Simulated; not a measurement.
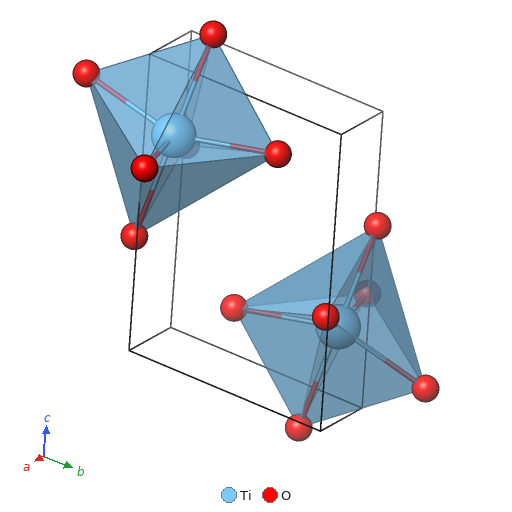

System: TiO₂, space group I4_1/amd (No. 141). The picture shows the cell.

Starting cell:
```yaml
crystal:
  lattice:
    - [2.68476, -2.68476, -0.02016]
    - [2.68476, 2.68476, -0.02016]
    - [-2.64856, 0.00000, 4.85010]
  atoms:
    - { symbol: Ti, position: [0.12499, 0.87501, 0.25000] }
    - { symbol: Ti, position: [0.87501, 0.12499, 0.75000] }
    - { symbol: O, position: [0.33113, 0.08113, 0.66227] }
    - { symbol: O, position: [0.66887, 0.91887, 0.33773] }
    - { symbol: O, position: [0.91887, 0.66887, 0.83773] }
    - { symbol: O, position: [0.08113, 0.33113, 0.16227] }
```

Displacement pattern for amplitude 1 (x, y, z for each atom, in the order of the cell):
```tsv
atom	x	y	z
Ti1	-0.03	-0.03	0.00
Ti2	0.03	0.03	0.00
O3	0.00	0.18	0.00
O4	0.00	-0.18	0.00
O5	-0.70	-0.72	0.01
O6	0.70	0.72	-0.01
```

Calculation: a normal mode of the cell frozen into a crystal at growing amplitude, by plane-wave density functional theory with PAW datasets, free energies less that of the undisturbed cell; scalar-relativistic. Level: r2SCAN+U, no spin polarisation.

wave cutoff 500 eV; k mesh 6×6×6; occupations Gaussian; smearing width 0.05 eV; k shift (0, 0, 0) (mesh steps); start relaxed.

The points at mode amplitude −0.15, −0.05, 0.1 and 0.2 follow from computed ones by symmetry.

Predict the energy change against mode amplitude. The mode amplitude takes the values −0.200, −0.150, −0.100, −0.050, 0.000, 0.025, 0.050, 0.075, 0.100, 0.125, 0.150, 0.175, 0.200 Å.

The energy rises on both sides of the starting structure, which is therefore the lowest of these points. The energy change is 1066.5 meV/cell at mode amplitude −0.200 Å and 1066.5 meV/cell at 0.200 Å; the lowest computed point is at mode amplitude 0.000 Å (0.0 meV/cell), in a single well. The harmonic force constant k (E = k x²/2 near the start) is 50.4 eV/Å². The phonon wavenumber is 643 cm⁻¹.

```tsv
mode amplitude, largest move (Å)	energy change (meV/cell)
-0.200	1066.5
-0.150	585.6
-0.100	255.8
-0.050	63.2
0.000	0.0
0.025	15.8
0.050	63.2
0.075	142.9
0.100	255.8
0.125	402.8
0.150	585.6
0.175	806.1
0.200	1066.5
```

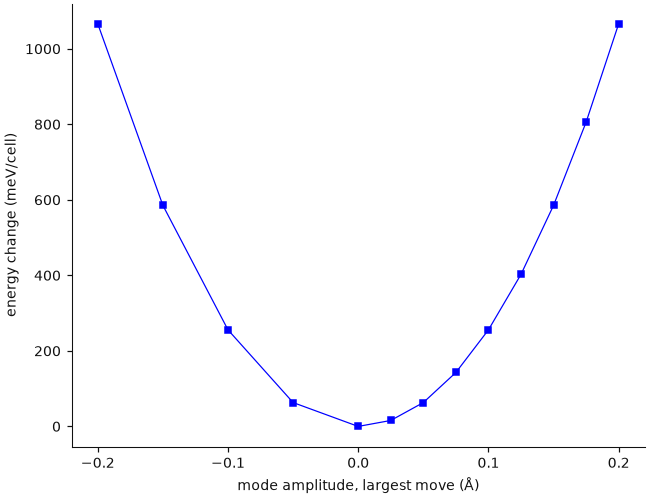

Run times: 9 of the runs behind this (r2SCAN+U single point; inputs of 6 atoms) needed 15 to 27 s of wall time each (median 21 s), on 2 threads of Arm Neoverse V2. Launch command: `dft run input.yaml --threads 2 --pin off --max-ram 5120MiB --backend cpu --events-out ev --progress --plain --runs-dir out`. The hosts were shared with other jobs. The program was a development build.
